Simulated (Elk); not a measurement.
**Single-point calculation, with input and output: Pd (part 2 of 2)**

Pd (P6₃/mmc, 2 atoms in the cell); DFT, LDA (Perdew-Wang), all-electron APW+lo, Dirac cores, scalar-relativistic bands, spin-polarised (Elk 11.2.3 (patched build)); R·Gmax 7.5, 12×12×6 k-mesh, collinear spins. The structure derives from a Materials Project entry. It belongs to a series of runs on one base structure; here: magnetic structure factors without spin-orbit coupling, Elk.

Geometry of the input (Å; fractional positions):
```
2.7837  0.0000  0.0000
-1.3918  2.4107  0.0000
0.0000  0.0000  4.6289
Pd 0.6667  0.3333  0.7500
Pd 0.3333  0.6667  0.2500
```

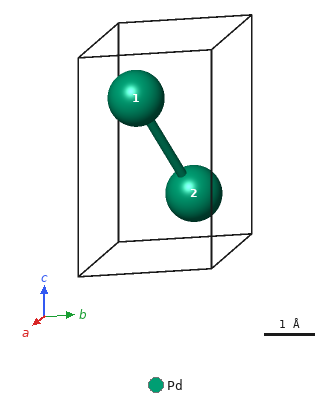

The input geometry (ball-and-stick view of the cell of the calculation, seen slightly off an axis; atoms are numbered from 1 in the order of the input).

## INFO.OUT, continued
```
RMS change in Kohn-Sham potential (target) :   0.1476915955E-06 (  0.1000000000E-05)
Absolute change in total energy (target)   :   0.5534146112E-05 (  0.1000000000E-04)

Convergence targets achieved

┌──────────────────┐
│ Loop number : 19 │
└──────────────────┘

Energies :
 Fermi                       :     0.27883243619376
 sum of occupied eigenvalues :     -6026.5875916861
 electron kinetic            :      10527.738901395
 core electron kinetic       :      10180.084654468
 Coulomb                     :     -20333.616131260
 Coulomb potential           :     -16184.712001204
 nuclear-nuclear             :     -1296.1394857622
 electron-nuclear            :     -21931.397622329
 Hartree                     :      2893.9209768316
 Madelung                    :     -12241.260130658
 xc potential                :     -369.61151130147
 xc effective B-field        :    -0.29805001435351E-02
 external B-field            :      0.0000000000000
 exchange                    :     -270.05637943893
 correlation                 :     -8.7213804196878
 electron entropic           :    -0.14181670817067E-02
 total energy                :     -10084.656407890
 (external B-field energy excluded from total)

Charges :
 core                        :    56.00000000
 valence                     :    36.00000000
 interstitial                :    2.873633795
 muffin-tins (core leakage)
  species : 1 (Pd)
   atom 1                    :    44.56318310     ( -0.2307982747E-05)
   atom 2                    :    44.56318310     ( -0.2307982747E-05)
 total in muffin-tins        :    89.12636621
 total calculated charge     :    91.99859441
 total charge                :    92.00000000
 error                       :   0.1405593572E-02

Moments :
 interstitial                :   0.7246743189E-02
 muffin-tins
  species : 1 (Pd)
   atom 1                    :  -0.3281054453
   atom 2                    :  -0.3281054453
 total in muffin-tins        :  -0.6562108905
 total moment                :  -0.6489641473

┌──────────────────────────────┐
│ Self-consistent loop stopped │
└──────────────────────────────┘

Wrote STATE.OUT
```

## File SYMCRYS.OUT
```
(translation vectors and rotation matrices are in lattice coordinates)

  24 : nsymcrys

Crystal symmetry :    1
 spatial translation :
   0.000000000       0.000000000       0.000000000
 spatial rotation :
   1   0   0
   0   1   0
   0   0   1
 global spin rotation :
   1   0   0
   0   1   0
   0   0   1

Crystal symmetry :    2
 spatial translation :
   0.000000000       0.000000000       0.000000000
 spatial rotation :
  -1   0   0
   0  -1   0
   0   0  -1
 global spin rotation :
   1   0   0
   0   1   0
   0   0   1

Crystal symmetry :    3
 spatial translation :
  0.5000000000      0.5000000000       0.000000000
 spatial rotation :
  -1   1   0
  -1   0   0
   0   0   1
 global spin rotation :
   1   0   0
   0   1   0
   0   0   1

Crystal symmetry :    4
 spatial translation :
   0.000000000       0.000000000      0.5000000000
 spatial rotation :
  -1   1   0
   0   1   0
   0   0  -1
 global spin rotation :
   1   0   0
   0   1   0
   0   0   1

Crystal symmetry :    5
 spatial translation :
   0.000000000       0.000000000       0.000000000
 spatial rotation :
  -1   1   0
   0   1   0
   0   0   1
 global spin rotation :
   1   0   0
   0   1   0
   0   0   1

Crystal symmetry :    6
 spatial translation :
  0.5000000000      0.5000000000      0.5000000000
 spatial rotation :
   0  -1   0
  -1   0   0
   0   0  -1
 global spin rotation :
   1   0   0
   0   1   0
   0   0   1

Crystal symmetry :    7
 spatial translation :
  0.5000000000      0.5000000000       0.000000000
 spatial rotation :
   0  -1   0
  -1   0   0
   0   0   1
 global spin rotation :
   1   0   0
   0   1   0
   0   0   1

Crystal symmetry :    8
 spatial translation :
   0.000000000      0.5000000000      0.5000000000
 spatial rotation :
   0  -1   0
   1  -1   0
   0   0  -1
 global spin rotation :
   1   0   0
   0   1   0
   0   0   1

Crystal symmetry :    9
 spatial translation :
   0.000000000      0.5000000000       0.000000000
 spatial rotation :
   0  -1   0
   1  -1   0
   0   0   1
 global spin rotation :
   1   0   0
   0   1   0
   0   0   1

Crystal symmetry :   10
 spatial translation :
   0.000000000       0.000000000      0.5000000000
 spatial rotation :
   1   0   0
   0   1   0
   0   0  -1
 global spin rotation :
   1   0   0
   0   1   0
   0   0   1

Crystal symmetry :   11
 spatial translation :
   0.000000000      0.5000000000      0.5000000000
 spatial rotation :
   1   0   0
   1  -1   0
   0   0  -1
 global spin rotation :
   1   0   0
   0   1   0
   0   0   1

Crystal symmetry :   12
 spatial translation :
   0.000000000      0.5000000000       0.000000000
 spatial rotation :
   1   0   0
   1  -1   0
   0   0   1
 global spin rotation :
   1   0   0
   0   1   0
   0   0   1

Crystal symmetry :   13
 spatial translation :
   0.000000000      0.5000000000      0.5000000000
 spatial rotation :
  -1   0   0
  -1   1   0
   0   0   1
 global spin rotation :
   1   0   0
   0   1   0
   0   0   1

Crystal symmetry :   14
 spatial translation :
  0.5000000000      0.5000000000      0.5000000000
 spatial rotation :
  -1   1   0
  -1   0   0
   0   0  -1
 global spin rotation :
   1   0   0
   0   1   0
   0   0   1

Crystal symmetry :   15
 spatial translation :
   0.000000000       0.000000000      0.5000000000
 spatial rotation :
  -1   0   0
   0  -1   0
   0   0   1
 global spin rotation :
   1   0   0
   0   1   0
   0   0   1

Crystal symmetry :   16
 spatial translation :
   0.000000000      0.5000000000       0.000000000
 spatial rotation :
   0   1   0
  -1   1   0
   0   0  -1
 global spin rotation :
   1   0   0
   0   1   0
   0   0   1

Crystal symmetry :   17
 spatial translation :
   0.000000000      0.5000000000      0.5000000000
 spatial rotation :
   0   1   0
  -1   1   0
   0   0   1
 global spin rotation :
   1   0   0
   0   1   0
   0   0   1

Crystal symmetry :   18
 spatial translation :
  0.5000000000      0.5000000000       0.000000000
 spatial rotation :
   0   1   0
   1   0   0
   0   0  -1
 global spin rotation :
   1   0   0
   0   1   0
   0   0   1

Crystal symmetry :   19
 spatial translation :
  0.5000000000      0.5000000000      0.5000000000
 spatial rotation :
   0   1   0
   1   0   0
   0   0   1
 global spin rotation :
   1   0   0
   0   1   0
   0   0   1

Crystal symmetry :   20
 spatial translation :
   0.000000000       0.000000000       0.000000000
 spatial rotation :
   1  -1   0
   0  -1   0
   0   0  -1
 global spin rotation :
   1   0   0
   0   1   0
   0   0   1

Crystal symmetry :   21
 spatial translation :
   0.000000000       0.000000000      0.5000000000
 spatial rotation :
   1  -1   0
   0  -1   0
   0   0   1
 global spin rotation :
   1   0   0
   0   1   0
   0   0   1

Crystal symmetry :   22
 spatial translation :
  0.5000000000      0.5000000000       0.000000000
 spatial rotation :
   1  -1   0
   1   0   0
   0   0  -1
 global spin rotation :
   1   0   0
   0   1   0
   0   0   1

Crystal symmetry :   23
 spatial translation :
  0.5000000000      0.5000000000      0.5000000000
 spatial rotation :
   1  -1   0
   1   0   0
   0   0   1
 global spin rotation :
   1   0   0
   0   1   0
   0   0   1

Crystal symmetry :   24
 spatial translation :
   0.000000000      0.5000000000       0.000000000
 spatial rotation :
  -1   0   0
  -1   1   0
   0   0  -1
 global spin rotation :
   1   0   0
   0   1   0
   0   0   1
```

## File EVALCORE.OUT
```
Species :    1 (Pd), atom :    1
 n =  1, l =  0, k =  1 :   -886.1604931
 n =  2, l =  0, k =  1 :   -129.1136144
 n =  2, l =  1, k =  1 :   -119.8130442
 n =  2, l =  1, k =  2 :   -113.9640548
 n =  3, l =  0, k =  1 :   -22.99451653
 n =  3, l =  1, k =  1 :   -19.31982662
 n =  3, l =  1, k =  2 :   -18.29990781
 n =  3, l =  2, k =  2 :   -11.76816800
 n =  3, l =  2, k =  3 :   -11.56454062

Species :    1 (Pd), atom :    2
 n =  1, l =  0, k =  1 :   -886.1604931
 n =  2, l =  0, k =  1 :   -129.1136144
 n =  2, l =  1, k =  1 :   -119.8130442
 n =  2, l =  1, k =  2 :   -113.9640548
 n =  3, l =  0, k =  1 :   -22.99451653
 n =  3, l =  1, k =  1 :   -19.31982662
 n =  3, l =  1, k =  2 :   -18.29990781
 n =  3, l =  2, k =  2 :   -11.76816800
 n =  3, l =  2, k =  3 :   -11.56454062
```

## File LINENGY.OUT
```
Species : 1 (Pd), atom : 1
 APW functions :
  l = 0, energy derivative = 0 :   0.1500000000
  l = 1, energy derivative = 0 :   0.1500000000
  l = 2, energy derivative = 0 :   0.1500000000
  l = 3, energy derivative = 0 :   0.1500000000
  l = 4, energy derivative = 0 :   0.1500000000
  l = 5, energy derivative = 0 :   0.1500000000
  l = 6, energy derivative = 0 :   0.1500000000
  l = 7, energy derivative = 0 :   0.1500000000
  l = 8, energy derivative = 0 :   0.1500000000
  l = 9, energy derivative = 0 :   0.1500000000
 local-orbital functions :
  l.o. = 1, l = 0, energy derivative = 0 :   0.1500000000
  l.o. = 1, l = 0, energy derivative = 1 :   0.1500000000
  l.o. = 2, l = 1, energy derivative = 0 :   0.1500000000
  l.o. = 2, l = 1, energy derivative = 1 :   0.1500000000
  l.o. = 3, l = 2, energy derivative = 0 :   0.1500000000
  l.o. = 3, l = 2, energy derivative = 1 :   0.1500000000
  l.o. = 4, l = 0, energy derivative = 0 :   0.1500000000
  l.o. = 4, l = 0, energy derivative = 0 :   -2.800774836
  l.o. = 5, l = 1, energy derivative = 0 :   0.1500000000
  l.o. = 5, l = 1, energy derivative = 0 :   -1.542837754
  l.o. = 6, l = 2, energy derivative = 0 :   0.1500000000
  l.o. = 6, l = 2, energy derivative = 0 :   0.2547520336

Species : 1 (Pd), atom : 2
 APW functions :
  l = 0, energy derivative = 0 :   0.1500000000
  l = 1, energy derivative = 0 :   0.1500000000
  l = 2, energy derivative = 0 :   0.1500000000
  l = 3, energy derivative = 0 :   0.1500000000
  l = 4, energy derivative = 0 :   0.1500000000
  l = 5, energy derivative = 0 :   0.1500000000
  l = 6, energy derivative = 0 :   0.1500000000
  l = 7, energy derivative = 0 :   0.1500000000
  l = 8, energy derivative = 0 :   0.1500000000
  l = 9, energy derivative = 0 :   0.1500000000
 local-orbital functions :
  l.o. = 1, l = 0, energy derivative = 0 :   0.1500000000
  l.o. = 1, l = 0, energy derivative = 1 :   0.1500000000
  l.o. = 2, l = 1, energy derivative = 0 :   0.1500000000
  l.o. = 2, l = 1, energy derivative = 1 :   0.1500000000
  l.o. = 3, l = 2, energy derivative = 0 :   0.1500000000
  l.o. = 3, l = 2, energy derivative = 1 :   0.1500000000
  l.o. = 4, l = 0, energy derivative = 0 :   0.1500000000
  l.o. = 4, l = 0, energy derivative = 0 :   -2.800774836
  l.o. = 5, l = 1, energy derivative = 0 :   0.1500000000
  l.o. = 5, l = 1, energy derivative = 0 :   -1.542837754
  l.o. = 6, l = 2, energy derivative = 0 :   0.1500000000
  l.o. = 6, l = 2, energy derivative = 0 :   0.2547520336
```

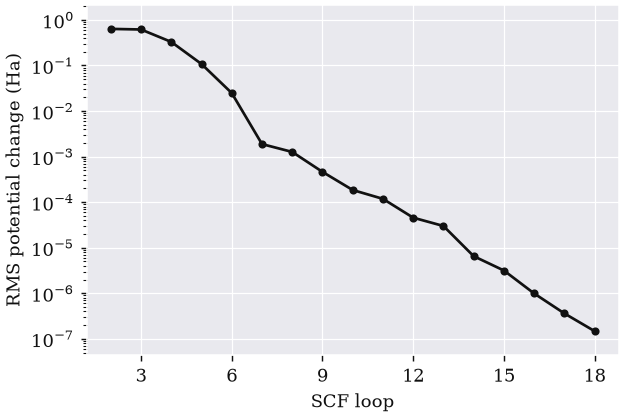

Convergence of the self-consistent field: RMS potential change against the SCF loop. The residual falls at every step.

## Results in brief

| quantity | value |
| --- | --- |
| outcome | converged |
| space group (tolerance 0.01 Å) | P6₃/mmc (194) |
| total energy | −10084.656408 hartree |
| Fermi energy | 0.278832 hartree |
| hardware | 2 threads of Arm Neoverse V1, 24 GiB of memory available, shared host |
| wall time | 52 s (CPU time 1.7 min) |
| peak memory | 0.09 GiB |

## Remarks

The electronic state found may not be the lowest one.
